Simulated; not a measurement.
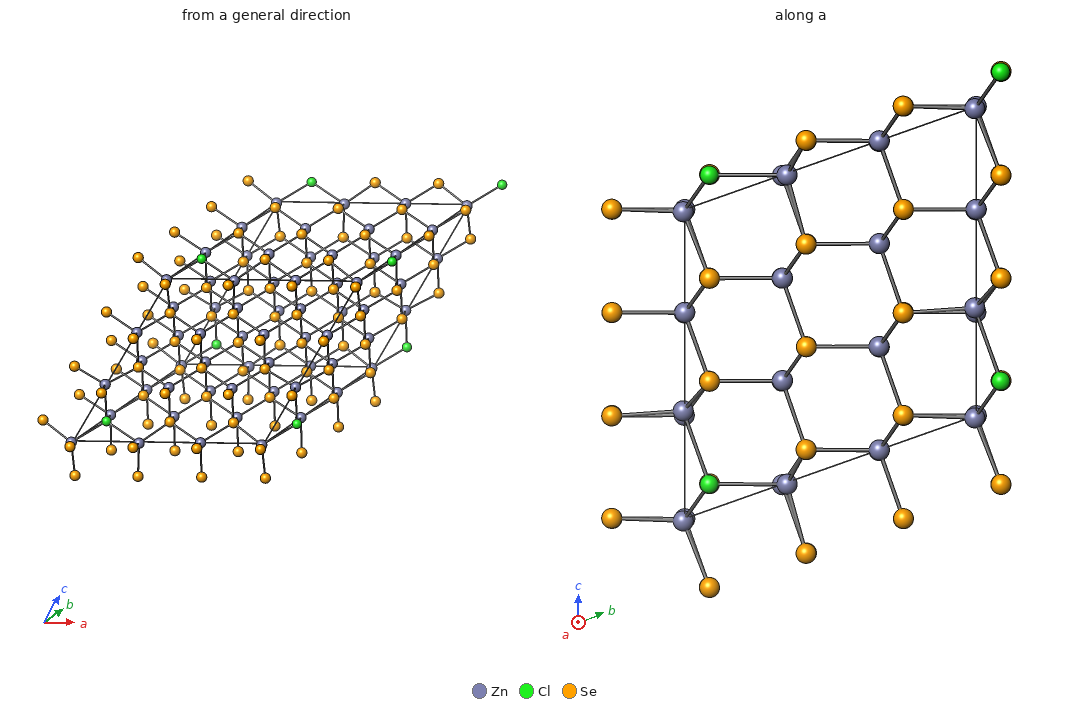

The structure above is drawn in ball-and-stick style and viewed from a general direction and along the a axis. One simulation cell is framed, with atoms on its boundary repeated. Some neighbours outside the box are added.

Cell constants: a = 12.02 Å, b = 12.02 Å, c = 12.02 Å, α = 60.00°, β = 60.00°, γ = 60.00°.

The composition is Zn27Se26Cl.

Which Bravais lattice does it have?

Face-centred cubic.

What are the neighbours of Se?

Each Se has four Zn in a tetrahedral arrangement at about 2.4 to 2.5 Å.

What are the neighbours of Cl?

Four Zn in a tetrahedral arrangement at about 2.6 Å.

Describe the bonded network.

The bonds build a three-dimensional framework.

Starting structure: a structure as deposited in the Crystallography Open Database, repeated into a supercell with a point defect put in. The atoms were relaxed in a fixed cell with the program, DFT, PBE, plane-wave PAW, scalar-relativistic, frozen cores.

Cost: the run behind this (54 atoms in its input) took 5.5 min on 4 threads of Intel Xeon Platinum 8259CL (Skylake/Cascade Lake), with a peak memory of 5.5 GiB. The host was shared with other jobs. The program was a development build.
